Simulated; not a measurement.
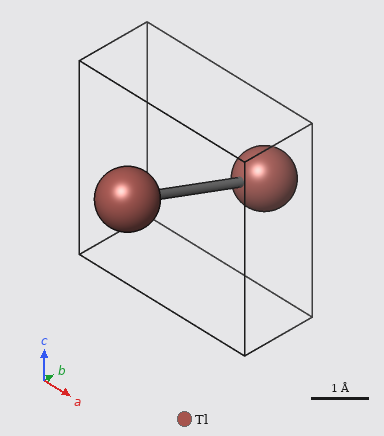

The crystal in a ball-and-stick representation, seen slightly off an axis. The outline marks the conventional unit cell.

A stick is drawn for Tl–Tl up to 3.54 Å (cut-off distances).

How many atoms belong to the cell?

Answer. 2 (thallium), counting shared atoms by their share.

Which Bravais lattice does it have?

Answer. Primitive monoclinic.

Which space group does it belong to?

Answer. P2_1/m (No. 11), with Tl on 2e.

Its origin is a measured structure from the Crystallography Open Database. The cell was then strained or its atoms displaced on purpose. The program was used for an electronic-structure calculation on it.

Time and hardware: the PBEsol single point behind this (2 atoms in its input) took 61 s on one thread of Arm Neoverse V1, with a peak memory of 0.9 GiB. The host was shared with other jobs. The program was a development build.
